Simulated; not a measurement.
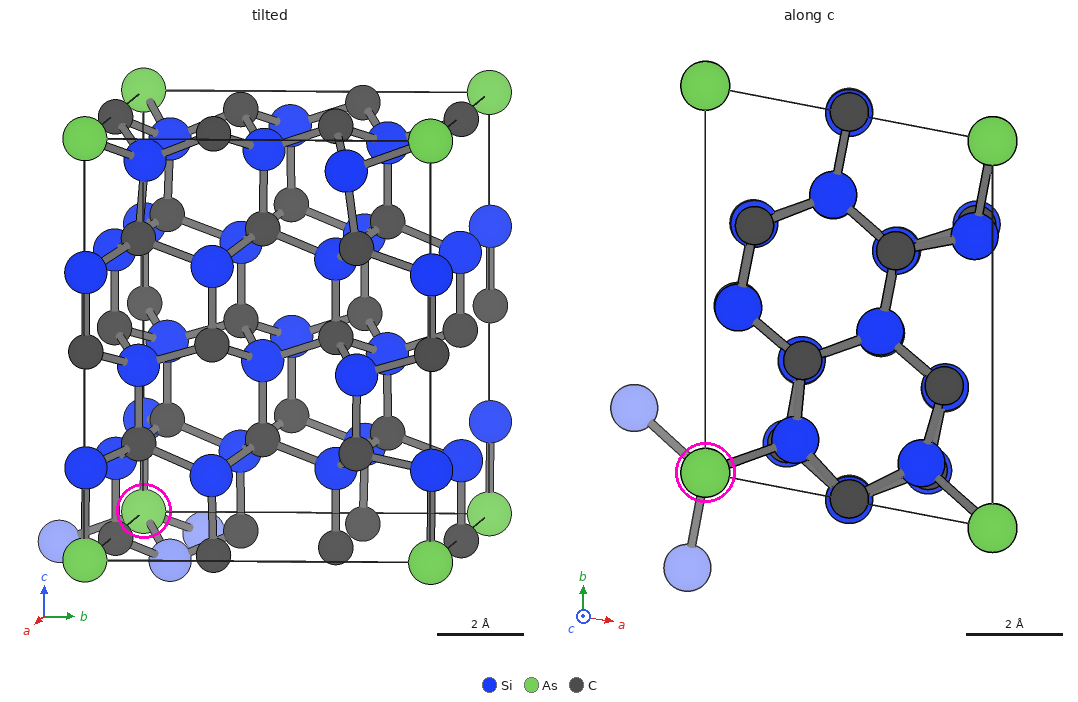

A ball-and-stick rendering, viewed slightly off an axis and along the c axis. Lines trace the edges of the cell (the run's own, in a reduced setting). The neighbours of the ringed atom that lie outside the box are added in fainter colours.

The composition is Si$_{24}$AsC$_{23}$.

Question: To which atoms is each C bonded?

Answer: Each C has four Si in a distorted tetrahedral arrangement at about 1.8 to 1.9 Å.

Question: What sits at the ringed site, and what is around it?

Answer: It is the only arsenic atom in the cell, bonded to four Si in a tetrahedral arrangement at about 2.2 Å.

Question: What extended units do the bonds make?

Answer: The bonds build a three-dimensional framework.

The structure was taken from a structure as deposited in the Crystallography Open Database, repeated into a supercell with a point defect put in. The atoms were relaxed in a fixed cell with DFT, PBE, plane-wave PAW, scalar-relativistic.

At this level of theory the cell isn't at rest (compressed, at 12 GPa), so its distances can differ from those at equilibrium, the more so the softer the solid.

Run time: the run behind this (48 atoms in its input) took 9.2 min of wall time on one thread of Arm Neoverse V1, with a peak memory of 1.5 GiB. The command was `dft run input.yaml --threads 1 --pin off --max-ram 3072MiB --backend cpu --events-out ev --progress --plain --runs-dir out`. The host was shared, and the program was a development build.
